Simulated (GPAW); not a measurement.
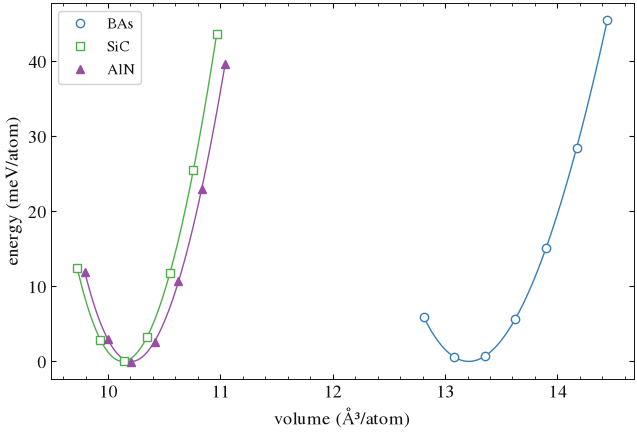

Energy against volume, with one curve for each compound, for AlN, BAs and SiC (all in space group F-43m (No. 216)).

Settings that differ: BAs: k mesh 8×8×8; SiC: k mesh 10×10×10; AlN: k mesh 10×10×10.

The fitted equilibrium volumes, smallest first, are SiC 10.130, AlN 10.208, BAs 13.211 Å³/atom. The fitted bulk moduli, smallest first, are BAs 147.4, AlN 211.8, SiC 230.8 GPa.

Calculation (GPAW 26.7.0): PAW DFT in plane waves, on a grid or in atomic orbitals, no spin polarisation; energies at scaled volumes of the given cell, shape and fractions fixed, counted from the fit's minimum, third-order Birch-Murnaghan fit. Level: LDA.

- occupations: Fermi–Dirac
- smearing width: 0.05 eV
- potentials: JTH PAW 2.0
- wave cutoff: 800 eV

Note: outside data set cut short.

Timing: 3 timed runs behind this (LDA equation of state; inputs of 2 atoms) needed 47 s to 1.8 min of wall time each, on one thread of various Arm Neoverse and Intel Xeon processors. The hosts were shared with other jobs.
